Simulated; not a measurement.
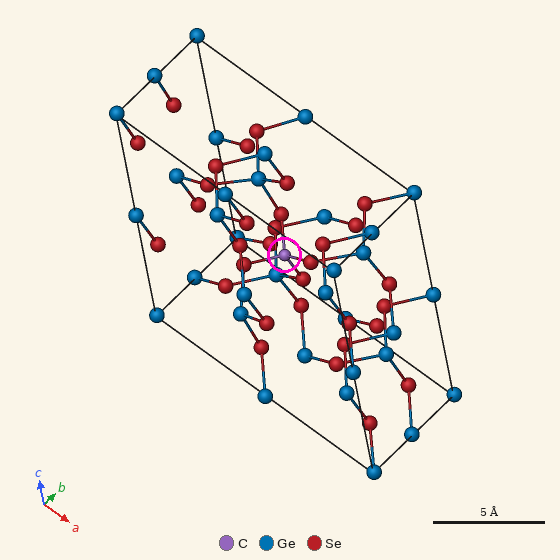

Ball-and-stick representation of a periodic structure, projected slightly off an axis. The supercell is drawn as a box. The host is GeSe₂, in a cell of 48 sites, and the cell is neutral. A ring marks the defect's site.

**What has been changed against the perfect crystal?**

Carbon on a germanium site (a substitutional impurity). It is bonded to four Se in a distorted tetrahedral arrangement at about 2.0 Å.

The atoms were relaxed in the host's cell with the program, DFT PBE, scalar-relativistic, plane waves, PAW.

Cost: the PBE relaxation behind this (48 atoms in its input) needed 9.3 min on 4 threads of Arm Neoverse V1, with a peak memory of 6.5 GiB. The machine was shared, and the program was a development build.
